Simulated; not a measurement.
The structure in question:

```xyz
8
Lattice="6.0755 0.0000 0.0000 0.0000 6.3122 0.0000 0.0000 0.0000 6.5489" Properties=species:S:1:pos:R:3 pbc="T T T"
K     0.0000    0.0000    0.0000
Cl    3.0377    0.0000    0.0000
K     0.0000    3.1561    3.2745
Cl    3.0377    3.1561    3.2745
K     3.0377    0.0000    3.2745
Cl    0.0000    0.0000    3.2745
K     3.0377    3.1561    0.0000
Cl    0.0000    3.1561    0.0000
```

Q: Give a crystallographic description of this input.

A: The stoichiometry is KCl. Its lattice is face-centred orthorhombic, its space group Fmmm (No. 69). The cell holds 8 atoms (4 K, 4 Cl), Z = 4. Around each K lie six Cl in a distorted octahedral arrangement at 3.04 to 3.27 Å. The neighbours of Cl are six K in a distorted octahedral arrangement at 3.04 to 3.27 Å. The bonds build a three-dimensional framework.

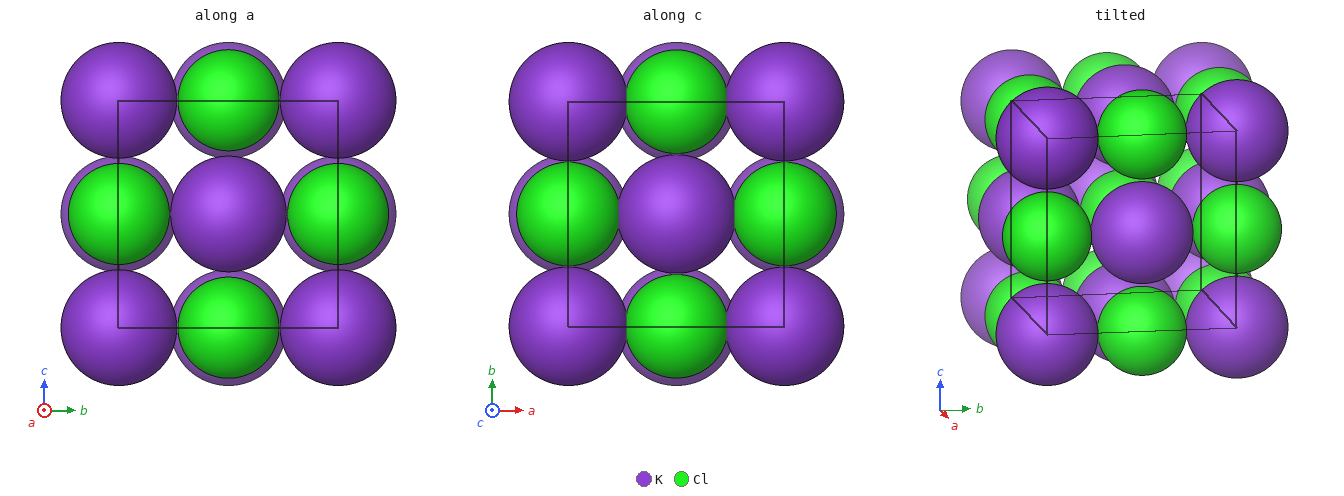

A space-filling picture of a crystal structure, seen along the a axis, along the c axis and slightly off an axis. The outline marks the conventional unit cell. Colours: potassium purple, chlorine green.

The initial geometry was a measured structure from the Crystallography Open Database. The cell was then strained or its atoms displaced on purpose. It was the input of a calculation with the program.

The PBEsol single point behind this (2 atoms in its input) took 3.5 s of wall time on one thread (processor not recorded). The program was a development build.
